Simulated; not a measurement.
# Al4Ga2BiN8: nudged elastic band (part 3 of 3)

Al4Ga2BiN8 (defect cell, 15 atoms in the cell); DFT PBE, scalar-relativistic, plane waves, PAW, spin-polarised; cutoff 420 eV, 3×3×3 k-mesh, Gaussian smearing of 0.02 eV, collinear spins. The structure derives from a Materials Project entry. It belongs to a series of runs on one base structure; here: climbing-image band for the jump of Bi by 3.17 A.

Geometry of the input (Å; fractional positions):
```
3.1683  3.1683  -4.4631
-3.1683  3.1683  4.4631
3.1683  -3.1683  4.4631
Al 0.5034  0.4995  0.5030
Al 0.4966  -0.0005  -0.0039
Al 0.0035  -0.0005  0.5030
Al -0.0035  0.4995  -0.0039
Bi 0.5000  0.5175  0.0175
Ga 0.5000  -0.0092  0.4908
Ga 0.0000  0.5070  0.5070
N  0.2400  0.3675  0.6075
N  0.2615  0.8551  0.1166
N  0.7385  0.8551  0.5936
N  0.7600  0.3675  0.1275
N  0.2227  0.3650  0.1423
N  0.2551  0.8835  0.6284
N  0.7773  0.9197  0.1423
N  0.7449  0.3733  0.6284
```

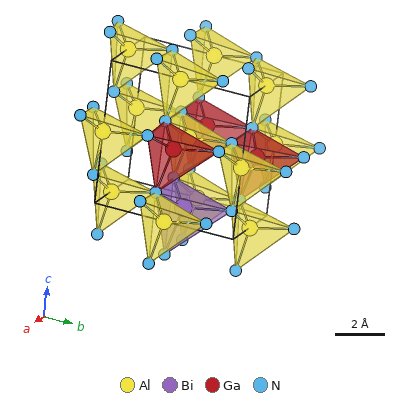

**Figure 1.** The structure as given in the input (polyhedral view of the cell of the calculation, seen slightly off an axis; polyhedra are completed across the faces of the cell).

**Output, continued**
```
--- Per-component energies (eV) ---
  E_band       = -87.705306
  E_kinetic    = 1680.054100
  E_local      = -7724.173707  (includes V_loc(G=0)·N_el)
  E_nonlocal   = 1830.060496
  E_hartree    = 3205.192027
  E_xc         = -929.344990
  E_vxc        = -988.073308  (∫ρ·V_xc dr)
  E_paw        = -17541.419397  (= ΣΔE_a)
  E_vpaw       = -1295.958264  (= ΣTr[D̂ρ^β])
  E_aug_tail   = 0.000129  (compensation charges beyond the density's cutoff)
  E_ewald      = -5709.446915
  E_smearing   = -0.000991  (= −TS)
  E_closure    = -0.000000  (closes the sum)
  Σ components = -25189.079247   (vs F -25189.079247, Δ=0.00e0)
--- Forces (eV/Å), atoms counted from 1 ---
  atom   1  Al    -0.01238955    -0.01275206    -0.00651761
  atom   2  Al    -0.00408139     0.01456057    -0.00927658
  atom   3  Al     0.00576471     0.01651959    -0.00615518
  atom   4  Al     0.01213887    -0.01168446    -0.00829171
  atom   5  Bi    -0.00732220    -0.01022904     0.02032691
  atom   6  Ga     0.00084010     0.00626134     0.00969312
  atom   7  Ga     0.00300209    -0.01222545    -0.00309237
  atom   8  N      0.00280224    -0.00716821     0.00403131
  atom   9  N     -0.00305213     0.00347443     0.01166825
  atom  10  N      0.00256758     0.00012775     0.01070225
  atom  11  N     -0.00066834    -0.00729823     0.00389564
  atom  12  N      0.00023927    -0.00543424    -0.02541654
  atom  13  N     -0.00045639     0.00094480     0.00712611
  atom  14  N      0.00149920     0.02244922     0.00365517
  atom  15  N     -0.00089409     0.00245876    -0.01241847
  max |Σ_I F_I| component: 6.97e-5 eV/Å
--- Band table (eV; the first three rows and the last of 28) ---
  k-point 0 ↑: bands = ["-14.3900", "-14.3671", "-14.2647", "-14.2175", "-14.1553", "-7.8085", "-6.3885", "-6.3474", "-6.2929", "-5.6348", "-5.6063", "-5.3658", "-5.3378", "-5.1916", "-5.1742", "-4.8694", "-4.8673", "-4.7070", "-4.6546", "-4.5107", "-3.9544", "-3.8969", "-3.7091", "-1.5728", "1.4546", "1.8673", "1.8837", "2.2681", "2.6301", "4.2695", "5.3991", "5.5460", "5.7477", "5.8567", "6.0284", "6.1097", "6.4124", "6.6453", "6.9912", "7.1034", "7.1985", "7.4276", "7.4627", "7.5222", "7.7796", "8.2789", "8.3334", "8.5405", "11.0771", "11.8920", "11.9643", "12.1339", "13.3265", "13.3388", "13.8625", "14.3682", "14.9361", "16.1458", "16.6046", "16.8247", "17.2398", "17.3982"]
  k-point 1 ↑: bands = ["-14.3899", "-14.3670", "-14.2639", "-14.2177", "-14.1552", "-7.4596", "-6.5780", "-6.3634", "-6.3063", "-5.7484", "-5.6100", "-5.4183", "-5.3579", "-5.3111", "-5.1790", "-4.8926", "-4.8807", "-4.8559", "-4.6643", "-4.5417", "-4.0780", "-3.9489", "-3.8034", "-0.8291", "1.9239", "2.3131", "2.4392", "2.8209", "3.1687", "4.3844", "4.7394", "4.8671", "5.2022", "5.4828", "5.7593", "5.9282", "6.0405", "6.2527", "6.3250", "6.4884", "6.7741", "6.9791", "7.3614", "7.4067", "7.5393", "8.0570", "8.4053", "9.4465", "11.9907", "12.4508", "12.7945", "12.9032", "13.7215", "13.9416", "14.5117", "14.6716", "15.1993", "15.7091", "16.0973", "16.6370", "17.0498", "17.2681"]
  k-point 2 ↑: bands = ["-14.3902", "-14.3670", "-14.2649", "-14.2173", "-14.1551", "-7.5472", "-6.4849", "-6.3451", "-6.2611", "-5.7503", "-5.6356", "-5.3899", "-5.3601", "-5.3269", "-5.1882", "-4.8763", "-4.8526", "-4.7926", "-4.6619", "-4.5210", "-4.2326", "-3.8956", "-3.7816", "-1.2157", "1.9078", "2.3472", "2.5936", "3.1048", "3.1747", "4.5376", "4.7925", "4.9292", "5.2020", "5.4849", "5.6501", "5.9057", "5.9098", "6.2348", "6.4747", "6.6963", "6.7547", "6.9615", "7.0979", "7.3191", "7.3332", "8.1526", "8.3488", "9.1679", "12.1637", "12.3599", "12.5743", "13.2077", "14.0664", "14.2499", "14.6050", "14.7911", "15.2904", "15.7995", "15.8204", "16.2441", "16.5793", "17.1859"]
  k-point 13 ↓: bands = ["-14.3886", "-14.3680", "-14.2684", "-14.2212", "-14.1600", "-7.3115", "-6.4608", "-6.3684", "-6.2836", "-5.7285", "-5.5344", "-5.4813", "-5.3635", "-5.2915", "-5.1727", "-4.9440", "-4.8651", "-4.7908", "-4.6044", "-4.3999", "-4.0859", "-3.6908", "-3.5309", "-0.4540", "2.2355", "2.6774", "2.7000", "3.0677", "3.2945", "4.0675", "4.8868", "4.8960", "5.1822", "5.1852", "5.5447", "5.9158", "6.0475", "6.2237", "6.3025", "6.4333", "6.8825", "7.0214", "7.1916", "7.2374", "8.0302", "8.6151", "8.9261", "9.8102", "12.5648", "13.0197", "13.1514", "13.1887", "14.3080", "14.4393", "14.8273", "15.2647", "15.3308", "15.6546", "16.1071", "16.3924", "16.4674", "16.7641"]
this run last wrote the band of iteration 12 to [file]
--- NEB band (7 images, 12 band iterations, 707 SCF iterations, 53 more in tests of the images' electronic states and relaxations of end points) ---
  forward barrier  = 0.517280 eV
  backward barrier = 0.517280 eV
  lagrangian_above_aufbau_ev (what the smearing adds, to first order; not taken off the barriers): saddle image -0.000740 eV, end points -0.000670 and -0.000670 eV
  climbing image's point = of an order that was not read
  energies are F+E_penalty+E_count in eV, relative to image 0
  image     s (Å)  Δ vs image 0  max|band force component| (eV/Å)     M (μB)  M_abs (μB)
      0    0.0000      0.000000                                 —    +1.0741      1.1819
      1    0.7921      0.166905                          5.318e-3    +1.0741      1.1925
  *   2    1.5843      0.517280                          2.789e-2    +1.0741      1.2000
      3    2.3945      0.398255                          4.362e-2    +1.0000      1.0786
      4    3.2046      0.516931                          4.532e-2    +1.0741      1.1919
      5    4.0147      0.174731                          4.178e-3    +1.0741      1.1931
      6    4.8248      0.000000                                 —    +1.0741      1.1818
  climbing-image geometry (image 2):
  cell:  # Å, volume = 179.2033 Å³
    - [3.1682734759, 3.1682734759, -4.4631407588]
    - [-3.1682734759, 3.1682734759, 4.4631407588]
    - [3.1682734759, -3.1682734759, 4.4631407588]
  atoms:
    - { symbol: Al, position: [0.5355264798092576, 0.5453096379306097, 0.5495482428434567] }
    - { symbol: Al, position: [0.5069350555027023, -0.03583222954237869, -0.014222046905834063] }
    - { symbol: Al, position: [-0.02164223220874445, -0.035827987298247654, 0.45717472431924017] }
    - { symbol: Al, position: [-0.004227784993111217, 0.545276504640112, 0.009795379812690908] }
    - { symbol: Bi, position: [0.34158268614422493, 0.32213608204262895, -0.019342805642060788] }
    - { symbol: Ga, position: [0.5207995716981376, 0.01950176022088658, 0.49869190080397213] }
    - { symbol: Ga, position: [-0.0018957019059522465, 0.49581094586736707, 0.49767716670402057] }
    - { symbol: N, position: [0.2216109123567589, 0.3393063116198294, 0.5945790916019243] }
    - { symbol: N, position: [0.2797705901775385, 0.9051674538329346, 0.1203250618110383] }
    - { symbol: N, position: [0.7848834396198838, 0.9052135435581117, 0.6254022543080697] }
    - { symbol: N, position: [0.7447304508056557, 0.33928936108807006, 0.11768298329228341] }
    - { symbol: N, position: [0.22840823457003193, 0.42581645256871414, 0.19744667014852257] }
    - { symbol: N, position: [0.2568230436885137, 0.8734194512758445, 0.6165671427534648] }
    - { symbol: N, position: [0.6779398804808618, 0.7849736279146919, 0.10697227001905933] }
    - { symbol: N, position: [0.762088707587575, 0.4037724176141595, 0.6417019638968186] }
```

**The last band as extended XYZ (Å, eV, eV/Å)**
```
15
Lattice="3.1683 3.1683 -4.4631 -3.1683 3.1683 4.4631 3.1683 -3.1683 4.4631" Properties=species:S:1:pos:R:3:forces:R:3 image=0 energy=-25189.59653
Al    1.6060    1.5840    2.2274    0.0019  -0.0006   0.0047
Al    1.5622    1.5842   -2.2358   -0.0019   0.0006   0.0047
Al    1.6060   -1.5840    2.2274    0.0019   0.0006   0.0047
Al   -1.6060    1.5840    2.2274   -0.0019  -0.0006   0.0047
Bi    0.0000    3.1683    0.1560    0.0000   0.0000   0.0131
Ga    3.1683    0.0000   -0.0822    0.0000   0.0000   0.0032
Ga    0.0000    0.0000    4.5252    0.0000   0.0000  -0.0037
N     1.5207    0.0000    3.2805   -0.0014   0.0000  -0.0115
N    -1.5113    3.1683    3.1700    0.0010   0.0000   0.0023
N     1.5113    3.1683    3.1700   -0.0010   0.0000   0.0023
N     1.6475    3.1683   -1.1826    0.0014   0.0000  -0.0115
N     0.0000    1.4109    1.2704    0.0000   0.0004  -0.0052
N     0.0000    1.6163    5.6090    0.0000   0.0043  -0.0013
N     0.0000    4.9256    1.2704    0.0000  -0.0005  -0.0051
N     3.1683    1.5519    1.1459    0.0000  -0.0043  -0.0013
15
Lattice="3.1683 3.1683 -4.4631 -3.1683 3.1683 4.4631 3.1683 -3.1683 4.4631" Properties=species:S:1:pos:R:3:forces:R:3 image=1 energy=-25189.42962
Al    1.6561    1.6394    2.3827   -0.0296  -0.0422  -0.0598
Al    1.6233    1.5729   -2.3870   -0.0306  -0.0016   0.0542
Al    1.5449   -1.5955    2.0762    0.0311   0.0002   0.0544
Al   -1.6561    1.6393    2.3827    0.0303  -0.0412  -0.0608
Bi    0.0001    2.7169    0.0475   -0.0026   0.2814   0.1198
Ga    3.1683    0.0879   -0.0471    0.0001  -0.0376  -0.0189
Ga   -0.0001    0.0055    4.4947    0.0012  -0.0074   0.0266
N     1.5108   -0.0642    3.2344   -0.0002   0.0031   0.0293
N    -1.5367    3.2784    3.2322    0.0335  -0.0705  -0.0523
N     1.5369    3.2783    3.2323   -0.0343  -0.0710  -0.0525
N     1.6574    3.1041   -1.2288    0.0012   0.0033   0.0290
N     0.0000    1.3061    1.5441   -0.0003  -0.0953  -0.1180
N     0.0000    1.6393    5.5462   -0.0002  -0.0158   0.0245
N    -0.0001    4.5902    1.0493    0.0006   0.1389   0.0519
N     3.1683    1.6194    1.2195   -0.0004  -0.0443  -0.0274
15
Lattice="3.1683 3.1683 -4.4631 -3.1683 3.1683 4.4631 3.1683 -3.1683 4.4631" Properties=species:S:1:pos:R:3:forces:R:3 image=2 energy=-25189.07925
Al    1.7101    1.6833    2.4964   -0.0124  -0.0128  -0.0065
Al    1.6746    1.5376   -2.4859   -0.0041   0.0146  -0.0093
Al    1.4934   -1.6305    1.9771    0.0058   0.0165  -0.0062
Al   -1.7099    1.6832    2.4962    0.0121  -0.0117  -0.0083
Bi    0.0003    2.1641   -0.1731   -0.0073  -0.0102   0.0203
Ga    3.1682    0.1318   -0.0116    0.0008   0.0063   0.0097
Ga   -0.0001   -0.0119    4.4425    0.0030  -0.0122  -0.0031
N     1.5109   -0.1066    3.1790    0.0028  -0.0072   0.0040
N    -1.6002    3.3730    3.3283   -0.0031   0.0035   0.0117
N     1.6002    3.3732    3.3283    0.0026   0.0001   0.0107
N     1.6574    3.0616   -1.2843   -0.0007  -0.0073   0.0039
N     0.0001    1.4472    1.7623    0.0002  -0.0054  -0.0254
N    -0.0001    1.6275    5.5038   -0.0005   0.0009   0.0071
N    -0.0002    4.2960    0.9551    0.0015   0.0224   0.0037
N     3.1683    1.6607    1.2648   -0.0009   0.0025  -0.0124
15
Lattice="3.1683 3.1683 -4.4631 -3.1683 3.1683 4.4631 3.1683 -3.1683 4.4631" Properties=species:S:1:pos:R:3:forces:R:3 image=3 energy=-25189.19827
Al    1.7265    1.5849    2.5489   -0.0032   0.0037   0.0034
Al    1.7034    1.5826   -2.5180    0.0125  -0.0025  -0.0069
Al    1.4645   -1.5856    1.9448   -0.0059  -0.0025   0.0121
Al   -1.7263    1.5849    2.5486    0.0015   0.0038  -0.0065
Bi    0.0015    1.5859   -0.2813   -0.0302   0.0094   0.0436
Ga    3.1680    0.0905    0.0006    0.0084   0.0096   0.0055
Ga   -0.0003   -0.0902    4.4613    0.0091  -0.0006   0.0113
N     1.5705   -0.1829    3.2748    0.0049   0.0028  -0.0080
N    -1.5722    3.3511    3.2787    0.0005   0.0028  -0.0074
N     1.5721    3.3517    3.2791    0.0044  -0.0078  -0.0106
N     1.5977    2.9860   -1.1888   -0.0008  -0.0077  -0.0054
N     0.0002    1.5894    1.7842    0.0009  -0.0040  -0.0123
N    -0.0001    1.5840    5.5055   -0.0008  -0.0065   0.0004
N    -0.0004    4.7444    0.8422    0.0013   0.0036  -0.0114
N     3.1682    1.5855    1.2981   -0.0026  -0.0040  -0.0077
15
Lattice="3.1683 3.1683 -4.4631 -3.1683 3.1683 4.4631 3.1683 -3.1683 4.4631" Properties=species:S:1:pos:R:3:forces:R:3 image=4 energy=-25189.07959
Al    1.7141    1.4824    2.5030   -0.0288   0.0074  -0.0334
Al    1.6758    1.6316   -2.4907    0.0032   0.0029   0.0156
Al    1.4929   -1.5363    1.9731   -0.0075   0.0123  -0.0015
Al   -1.7140    1.4827    2.5029    0.0283   0.0132  -0.0203
Bi   -0.0024    1.0264   -0.1822    0.0369   0.0755  -0.0164
Ga    3.1683    0.0132   -0.0272   -0.0142  -0.0010   0.0461
Ga    0.0004   -0.1354    4.4531   -0.0040   0.0051   0.0092
N     1.6050   -0.2092    3.3351   -0.0015  -0.0215  -0.0072
N    -1.5114    3.2769    3.1759   -0.0271  -0.0078  -0.0044
N     1.5104    3.2763    3.1750    0.0191  -0.0064  -0.0030
N     1.5650    2.9588   -1.1291   -0.0002  -0.0041  -0.0061
N    -0.0001    1.7034    1.7693    0.0014  -0.0317   0.0331
N     0.0001    1.5418    5.5018   -0.0001  -0.0001  -0.0190
N     0.0005    5.2176    0.9527   -0.0073  -0.0452   0.0083
N     3.1683    1.5039    1.2662    0.0017   0.0014  -0.0009
15
Lattice="3.1683 3.1683 -4.4631 -3.1683 3.1683 4.4631 3.1683 -3.1683 4.4631" Properties=species:S:1:pos:R:3:forces:R:3 image=5 energy=-25189.42180
Al    1.6575    1.5265    2.3862   -0.0321   0.0434  -0.0675
Al    1.6242    1.5955   -2.3901   -0.0276  -0.0002   0.0562
Al    1.5441   -1.5726    2.0732    0.0272   0.0010   0.0541
Al   -1.6575    1.5266    2.3862    0.0319   0.0440  -0.0663
Bi   -0.0004    0.4612    0.0438    0.0047  -0.2873   0.1228
Ga    3.1682   -0.0063    0.0296   -0.0022   0.0085   0.0291
Ga    0.0001   -0.0908    4.4169    0.0001   0.0439  -0.0188
N     1.5386   -0.1133    3.2347   -0.0362   0.0693  -0.0534
N    -1.5111    3.2331    3.2326    0.0003  -0.0043   0.0312
N     1.5108    3.2330    3.2324   -0.0009  -0.0043   0.0309
N     1.6301    3.0550   -1.2287    0.0352   0.0702  -0.0530
N     0.0000    1.8606    1.5504    0.0000   0.1026  -0.1159
N     0.0000    1.5284    5.5444    0.0002   0.0116   0.0235
N     0.0001    4.9227    1.0467   -0.0008  -0.1422   0.0501
N     3.1683    1.5463    1.2205    0.0002   0.0438  -0.0229
15
Lattice="3.1683 3.1683 -4.4631 -3.1683 3.1683 4.4631 3.1683 -3.1683 4.4631" Properties=species:S:1:pos:R:3:forces:R:3 image=6 energy=-25189.59653
Al    1.6060    1.5842    2.2274    0.0020   0.0006   0.0046
Al    1.5622    1.5840   -2.2358   -0.0020  -0.0006   0.0046
Al    1.6060   -1.5842    2.2274    0.0020  -0.0006   0.0046
Al   -1.6060    1.5842    2.2274   -0.0020   0.0006   0.0047
Bi    0.0000    0.0000    0.1560    0.0000   0.0000   0.0132
Ga    3.1683    0.0000    0.0621    0.0000   0.0000  -0.0036
Ga    0.0000    0.0000    4.3809    0.0000   0.0000   0.0033
N     1.5113    0.0000    3.1699   -0.0012   0.0000   0.0024
N    -1.5207    3.1683    3.2805    0.0014   0.0000  -0.0116
N     1.5207    3.1683    3.2805   -0.0014   0.0000  -0.0116
N     1.6570    3.1683   -1.2932    0.0012   0.0000   0.0024
N     0.0000    1.7574    1.2704    0.0000  -0.0005  -0.0051
N     0.0000    1.5519    5.6090    0.0000  -0.0044  -0.0014
N     0.0000    4.5792    1.2704    0.0000   0.0005  -0.0051
N     3.1683    1.6164    1.1459    0.0000   0.0044  -0.0014
```

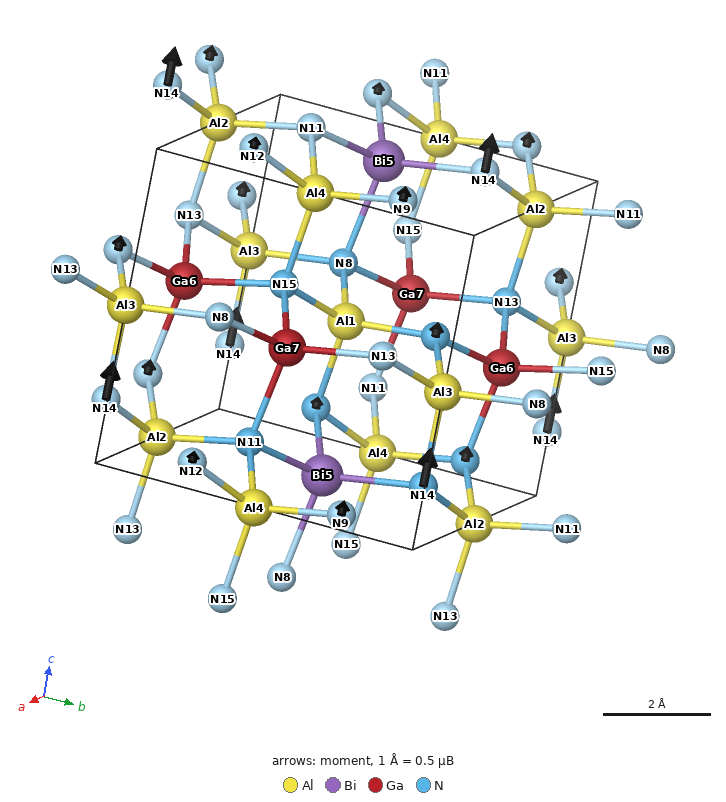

**Figure 2.** Magnetic moments of the sites as black arrows (ball-and-stick view of the cell of the calculation, seen slightly off an axis; neighbours outside the cell are drawn fainter; atoms are numbered from 1 in the order of the input); small moments hardly show. The run is collinear, so the axis drawn is arbitrary. Site moments: N14 (0.39 μB); N9, N10 (0.15 μB); N12 (0.12 μB). They are counted near the atoms and needn't add up to the moment of the cell.

A run of the PBE path search behind this (15 atoms in its input) needed 8.4 min of wall time on 4 threads of AMD EPYC 9R14 (Zen 4), with a peak memory of 2.3 GiB. Launch command: `dft run input.yaml --threads 4 --pin off --max-ram 8192MiB --backend cpu --events-out ev --progress --plain --runs-dir out`. The host was shared with other jobs. The program was a development build.
